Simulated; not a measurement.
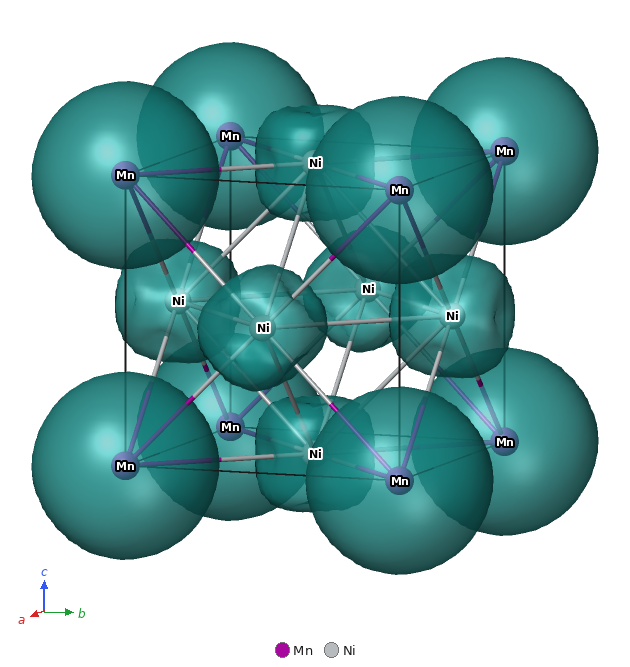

MnNi$_{3}$. Isosurface of the spin density (up minus down) at +0.06 e/Å³ (teal), seen slightly off an axis. Sticks mark near contacts.

Space group Pm-3m; changed on purpose from its base cell (equal strain along all axes, cell held, atoms relaxed: -1.0 %); computed pressure about 6 GPa in this cell; spin-polarised.

These are results of an electronic-structure code, DFT r2SCAN, scalar-relativistic, plane waves, PAW, not measurements.

In a PAW calculation such maps are meaningful between the atoms, not at the nuclei.

```
Mn Ni
1.0
     3.51362    0.00000    0.00000
     0.00000    3.51362    0.00000
     0.00000    0.00000    3.51362
Mn Ni
1 3
Cartesian
  0.0000 0.0000 0.0000
  0.0000 1.7568 1.7568
  1.7568 0.0000 1.7568
  1.7568 1.7568 0.0000
```

> Describe the spin distribution.

The spin density sits on Mn: +3.5 μB in one cell of 4 atoms, with smaller moments on other sites: Ni (up to +0.73 μB): parallel moments (a ferromagnetic arrangement) in this solution. The cell of the calculation (4 atoms) carries 5.5 μB of net spin moment.

The r2SCAN single point behind this (4 atoms in its input) took 3 min of wall time on one thread of Arm Neoverse V1, with a peak memory of 0.81 GiB. The command was `dft run input.yaml --threads 1 --pin off --max-ram 2560MiB --backend cpu --events-out ev --progress --plain --runs-dir out`. The host was shared, so the time is rough. The program was a development build.
